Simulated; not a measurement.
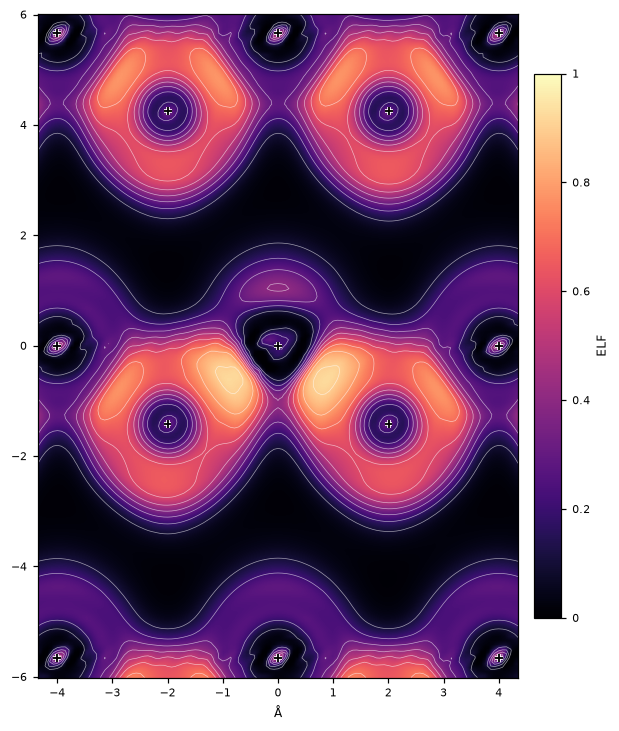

The electron localisation function on a plane through atoms (crosses mark nuclei in the plane).

Computed with DFT PBEsol, scalar-relativistic, plane waves, PAW.

Candidates:
A. B2O3, a = 7.50 Å, b = 4.35 Å, c = 4.00 Å, α = 90.00°, β = 90.00°, γ = 90.00°. Space group Cmc2₁; a cell that goes back to a database of computed crystals (as listed there, or changed since), not necessarily the ambient phase; computed pressure about 26 GPa in this cell.
B. TiO2, a = 3.77 Å, b = 3.77 Å, c = 9.55 Å, α = 90.00°, β = 90.00°, γ = 90.00°. Space group I4₁/amd; computed without spin polarisation.
C. AlGa3As4, a = 8.01 Å, b = 8.01 Å, c = 8.01 Å, α = 60.00°, β = 59.99°, γ = 59.99°. Space group Amm2; a generated structure, not necessarily the stable one.

**Which candidate gave the map?**

Candidate C: AlGa3As4 on the (11̄0) plane of the calculation cell, which holds Al, Ga and As. Al–As (2.45 Å): the ELF peaks at about 0.95 between the atoms; a shared electron pair. Ga–As (2.45 Å): the ELF peaks at about 0.75 between the atoms: a covalent bond.

Run times: 3 timed runs behind this (inputs of 6 to 16 atoms) needed 17 to 38 s of wall time each, on 4 to 8 threads of Arm Neoverse V1 or Arm Neoverse V2. The hosts were shared, so the times are rough. The program was a development build.
